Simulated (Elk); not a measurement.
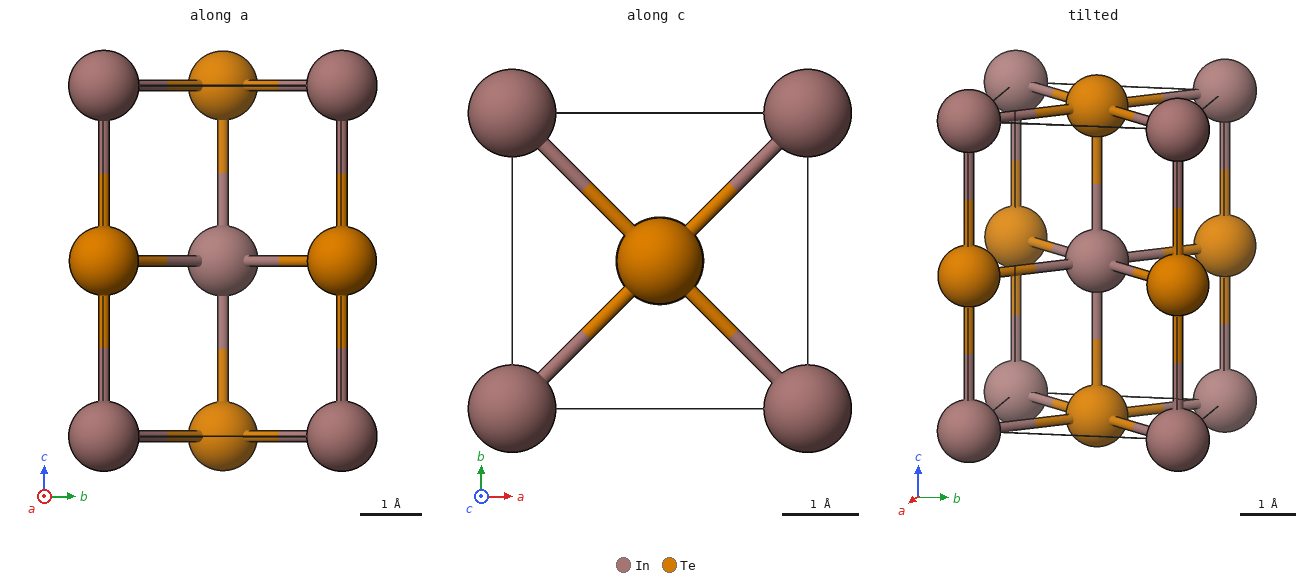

Ball-and-stick drawing of the structure, looking along the a axis, along the c axis and slightly off an axis. Lines trace the edges of the conventional unit cell. Cell: a = 3.917 Å, b = 3.917 Å, c = 5.770 Å, α = 90.00°, β = 90.00°, γ = 90.00°.

Notes on the structure:

- The solid is InTe.
- The symmetry is that of I4/mmm (No. 139), on a body-centred tetragonal lattice.
- Atoms per cell: 4 (2 In, 2 Te).
- Each In atom has six Te in an octahedral arrangement at about 2.8 to 2.9 Å around it. Te sits among six In in an octahedral arrangement at about 2.8 to 2.9 Å.
- The bonds build a three-dimensional framework.

Origin of the cell: a structure as deposited in the Crystallography Open Database. The cell was then strained or its atoms displaced on purpose. It went into a calculation with Elk.

Cost: the Elk run behind this (2 atoms in its input) took 45 s (wall time) on one thread of Arm Neoverse V2. The command was `OMP_NUM_THREADS=1 elk`. The host was shared with other jobs.
